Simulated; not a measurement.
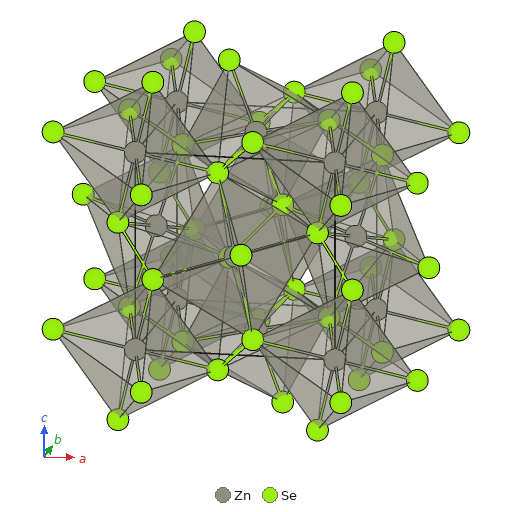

System: ZnSe₂, space group Pa-3 (No. 205). The picture shows the conventional cell.

Starting cell:
```cif
data_structure
_symmetry_space_group_name_H-M 'P 1'
_symmetry_Int_Tables_number 1
_cell_length_a 6.1726
_cell_length_b 6.1726
_cell_length_c 6.1726
_cell_angle_alpha 90.000
_cell_angle_beta 90.000
_cell_angle_gamma 90.000
_cell_volume 235.19
loop_
_atom_site_label
_atom_site_type_symbol
_atom_site_fract_x
_atom_site_fract_y
_atom_site_fract_z
_atom_site_occupancy
Zn1 Zn 0.50000 0.50000 0.00000 1
Zn2 Zn 0.50000 0.00000 0.50000 1
Zn3 Zn 0.00000 0.50000 0.50000 1
Zn4 Zn 0.00000 0.00000 0.00000 1
Se1 Se 0.11063 0.88937 0.38937 1
Se2 Se 0.88937 0.38937 0.11063 1
Se3 Se 0.38937 0.11063 0.88937 1
Se4 Se 0.61063 0.61063 0.61063 1
Se5 Se 0.88937 0.11063 0.61063 1
Se6 Se 0.11063 0.61063 0.88937 1
Se7 Se 0.61063 0.88937 0.11063 1
Se8 Se 0.38937 0.38937 0.38937 1
```

How it was computed, with an electronic-structure code: infrared-active and silent optical phonons at the zone centre of an insulator with atoms at rest in the given cell, intensity summed over the level, zero macroscopic field, imaginary frequencies are negative; PAW. Level: LDA, no spin polarisation.

wave cutoff 420 eV; k mesh 6×6×6; occupations fixed; pressure 0 GPa.

Describe the result: the infrared spectrum of the zone-centre phonons.

The strongest infrared line is at 137.6 cm⁻¹, followed by 171.6 (31 % of it) and 90.5 (7 % of it).

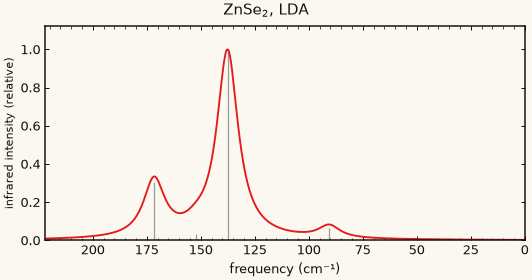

Lines are broadened by Lorentzians of 12 cm⁻¹ full width; the spectrum is scaled to its strongest line. These are zero-field (TO) frequencies; inactive modes don't show.

Note: a crossing between the sampled k points may be missed; response not fully shown to be converged on the k mesh.

The LDA phonon run behind this took 30 min on 4 threads of AMD EPYC (Zen 3), with a peak memory of 9 GiB. Command: `dft run input.yaml --threads 4 --pin off --max-ram 12288MiB --backend cpu --events-out ev --progress --plain --runs-dir out`. The host was shared with other jobs. The program was a development build.
